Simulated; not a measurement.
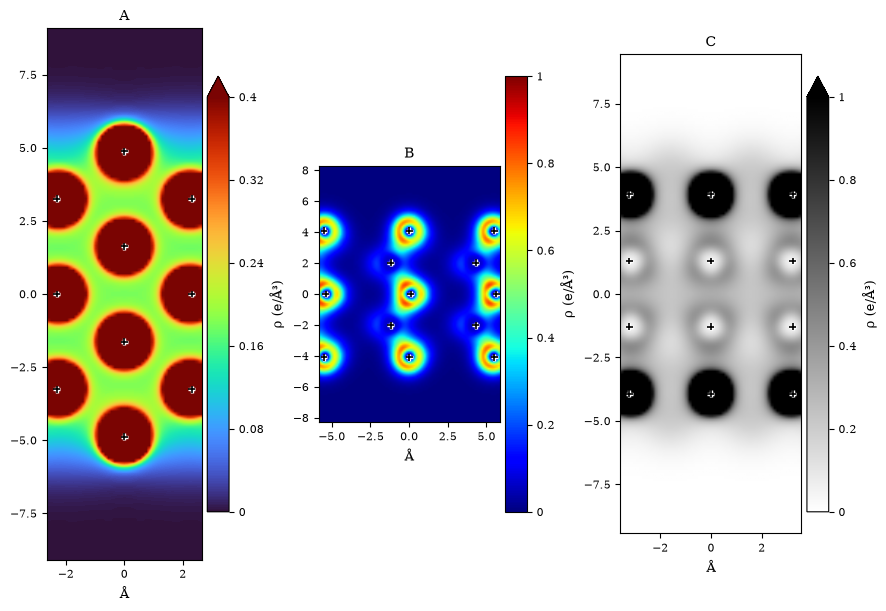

The valence pseudo-density of 3 systems, each on a plane through atoms (crosses mark nuclei in the plane).

Computed with DFT PBE, scalar-relativistic, plane waves, PAW.

System 1: Ti (slab), the (11̄0) plane of the calculation cell, a cut from vacuum to vacuum. Not relaxed (largest force component 0.5 eV/Å); computed without spin polarisation.

System 2: Al2Ga3P5 (slab), the (100) plane of the calculation cell, a cut from vacuum to vacuum. 

```xyz
10
Lattice="3.8961 0.0000 0.0000 0.0000 5.5020 0.0000 0.0000 0.0000 22.7922" Properties=species:S:1:pos:R:3 pbc="T T T"
Ga    0.0000    5.2104    7.9435
P     1.9480    4.0767    7.3151
Al    1.9480    2.8777    9.3790
P     0.0000    1.5056    9.4542
Ga    0.0000    0.0953   11.3961
P     1.9480    4.1935   11.3961
Al    1.9480    2.8778   13.4132
P     0.0000    1.5057   13.3380
Ga    0.0000    5.2107   14.8486
P     1.9480    4.0769   15.4770
```

System 3: Si2Mo (slab), the (010) plane of the calculation cell, a cut from vacuum to vacuum. Not relaxed (largest force component 0.6 eV/Å); computed without spin polarisation.

```cif
data_structure
_symmetry_space_group_name_H-M 'P 1'
_symmetry_Int_Tables_number 1
_cell_length_a 3.2168
_cell_length_b 3.2168
_cell_length_c 25.4696
_cell_angle_alpha 90.000
_cell_angle_beta 90.000
_cell_angle_gamma 90.000
_cell_volume 263.56
loop_
_atom_site_label
_atom_site_type_symbol
_atom_site_fract_x
_atom_site_fract_y
_atom_site_fract_z
_atom_site_occupancy
Si1 Si 0.00000 0.00000 0.29447 1
Mo1 Mo 0.50000 0.50000 0.34544 1
Si2 Si 0.00000 0.00000 0.39642 1
Si3 Si 0.50000 0.50000 0.44903 1
Mo2 Mo 0.00000 0.00000 0.50000 1
Si4 Si 0.50000 0.50000 0.55097 1
Si5 Si 0.00000 0.00000 0.60358 1
Mo3 Mo 0.50000 0.50000 0.65456 1
Si6 Si 0.00000 0.00000 0.70553 1
```

Which map belongs to which system?

Answer. Panel A is system 1, Ti: the plane holds Ti. Ti–Ti (2.82 Å): ρ at the midpoint is about 0.19 e/Å³. Panel B is system 2, Al2Ga3P5: the plane holds P and Al. Al–P (2.39 Å): ρ is about 0.49 e/Å³ halfway. Panel C is system 3, Si2Mo: the plane holds Mo and Si. Si–Mo (2.64 Å): ρ at the midpoint is about 0.39 e/Å³.

Wall times: PBE single point (2 runs, 7 to 9 atoms), 39 to 44 s each; PBE relaxation (10 atoms), 4.4 min. They ran on one thread of Intel Xeon at 2.7 GHz. Launch command: `dft run input.yaml --threads 1 --pin off --max-ram 2560MiB --backend cpu --events-out ev --progress --plain --runs-dir out`. The times give a sense of scale, and aren't a controlled comparison. The hosts were shared, so the times are rough. The program was a development build.
